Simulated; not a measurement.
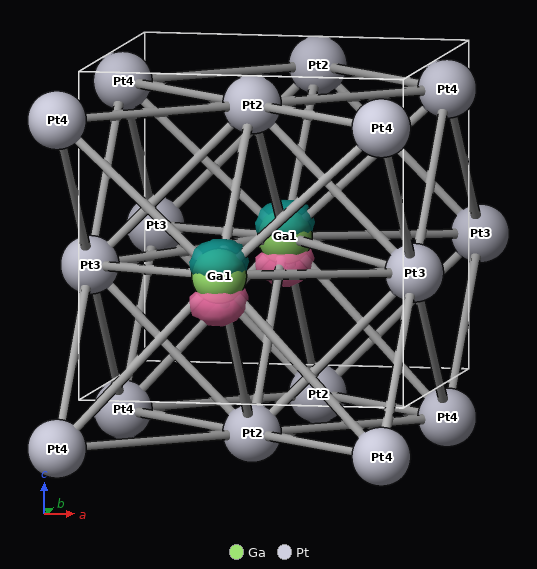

GaPt$_{3}$: one atom of the 4-atom cell (and its periodic copies) was moved a little. Density after less density before, teal at +5 and pink at −5 e/Å³, seen slightly off an axis; cell a = 3.91 Å, b = 3.91 Å, c = 3.91 Å, α = 90.00°, β = 90.00°, γ = 90.00°. The lobes lie largely inside the PAW sphere, where the density is a smoothed one.

Space group Pm-3m; the calculation finds a residual pressure of about 6 GPa at this fixed cell. The cell comes from a database of computed structures, not from a measurement.

These are results of an electronic-structure code, DFT PBE, scalar-relativistic, plane waves, PAW, not measurements.

> Find the displaced atom and its direction.

Ga1 moved towards the teal lobe, upwards in the picture. In the run the shift was 0.15 Å along [0 0 1] in the axes of the cell drawn.

> How much does the computed force on the atom change?

The force on it changes by 0.60 eV/Å along the move, against it: a stiffness of about 4 eV/Å² for this sublattice shift.

Of two timed runs behind this (inputs of 4 atoms), the shorter took 35 s of wall time and the longer 68 s, on one thread of Arm Neoverse V1. The hosts were shared with other jobs. The program was a development build.
